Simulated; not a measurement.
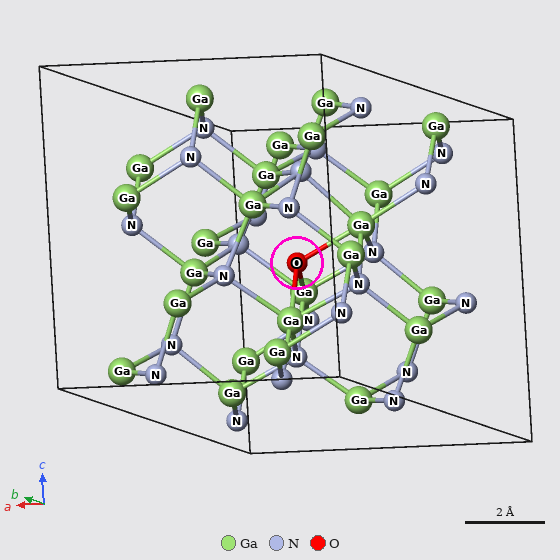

Ball-and-stick representation of a periodic structure, projected from a general direction. One supercell is framed, with atoms on its boundary repeated. The host is GaN, in a cell of 48 sites, and the cell carries a charge of -1. A ring marks the defect's site.

Q: What defect is present?

A: An interstitial oxygen atom. It is bonded to three Ga in a trigonal pyramidal arrangement at about 1.9 Å.

Electronic-structure method: unnamed code, DFT PBE, scalar-relativistic, plane waves, PAW. Parameters: an energy cutoff of 420 eV, a 2×2×2 mesh of k-points, Gaussian smearing of 0.01 eV, collinear spins.

Q: Is a magnetic moment found?

A: Yes, 1.0 μB in the cell.

The atoms were relaxed in the host's cell with DFT PBE, scalar-relativistic, plane waves, PAW.

Timing: the PBE relaxation behind this (49 atoms in its input) took 3.9 min of wall time on 4 threads (processor not recorded). The program was a development build.
